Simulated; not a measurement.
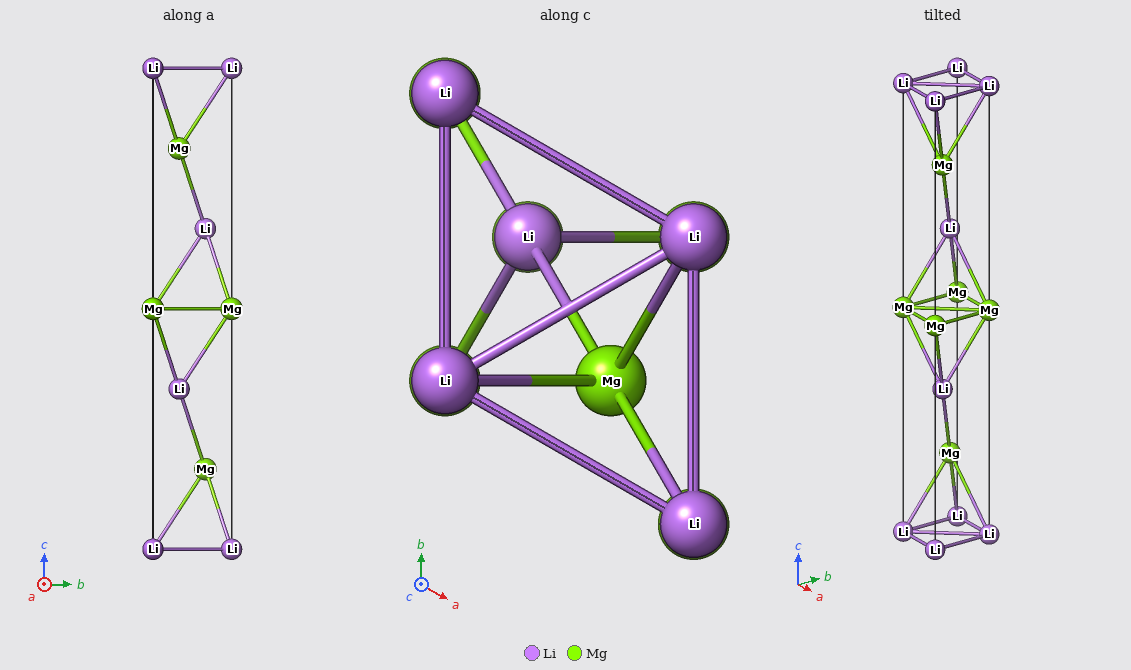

An orthographic ball-and-stick view of the structure, along the a axis, along the c axis and slightly off an axis. Atoms at the boundary of the conventional unit cell (the box) are drawn once for each face, edge or corner they touch. Cell: a = 3.092 Å, b = 3.092 Å, c = 16.386 Å, α = 90.00°, β = 90.00°, γ = 120.00°.

What is this?

- Chemical formula LiMg.
- Space group: R-3m (No. 166). Lattice: rhombohedral (trigonal R).
- The cell has 6 atoms, namely 3 Li, 3 Mg.
- With all contacts inside bonding distance counted, the coordination numbers are Li 12 and Mg 12.

The cell started as a structure listed in the Materials Project. The cell was then strained or its atoms displaced on purpose. An electronic-structure calculation with the program was run on it.

Time and hardware: the LDA single point behind this (2 atoms in its input) took 4.6 s on one thread (processor not recorded). The program was a development build.
